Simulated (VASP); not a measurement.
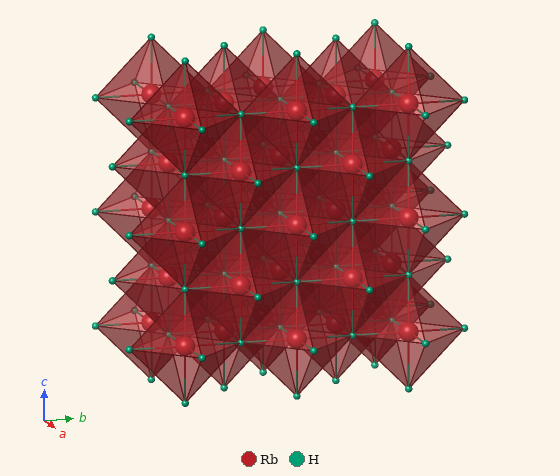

Polyhedra are drawn about Rb (bonds: H–Rb below 3.4 Å); other atoms are plain spheres.

System RbH (space group Fm-3m, No. 225); source of the atomic positions: an entry of the Crystallography Open Database, as set up for an electronic-structure calculation.

Sharing among the drawn polyhedra:

```
site       polyhedron  corner-sharing neighbours  edge-sharing  face-sharing  bond (Å)
  Rb  RbH6 octahedron                          6            12             0      3.02
```

They form a three-dimensional framework of corner- and edge-sharing octahedra.

Run time: the PBE single point behind this (2 atoms in its input) took 16 s on one MPI rank of Intel Xeon Platinum 8488C (Sapphire Rapids). Launch command: `mpirun -np 1 vasp_std > vasp.out`. The host was shared with other jobs.
